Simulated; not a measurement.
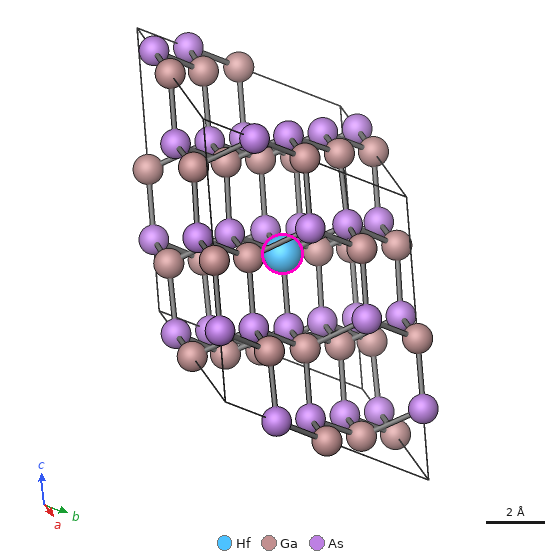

Drawn in the ball-and-stick manner and seen slightly off an axis. Atoms at the boundary of the supercell (the box) are drawn once for each face, edge or corner they touch. The host is GaAs, in a cell of 32 sites, and the cell carries a charge of +1. A ring marks the defect's site.

Describe the defect.

Hafnium on a gallium site (a substitutional impurity). It is bonded to four As in a tetrahedral arrangement at about 2.6 Å.

The atoms were relaxed in the host's cell with DFT PBEsol, scalar-relativistic, plane waves, PAW.

The PBEsol relaxation behind this (32 atoms in its input) took 36 s (wall time) on 8 threads of Arm Neoverse V2, with a peak memory of 2.4 GiB. The machine was shared with other jobs. The program was a development build.
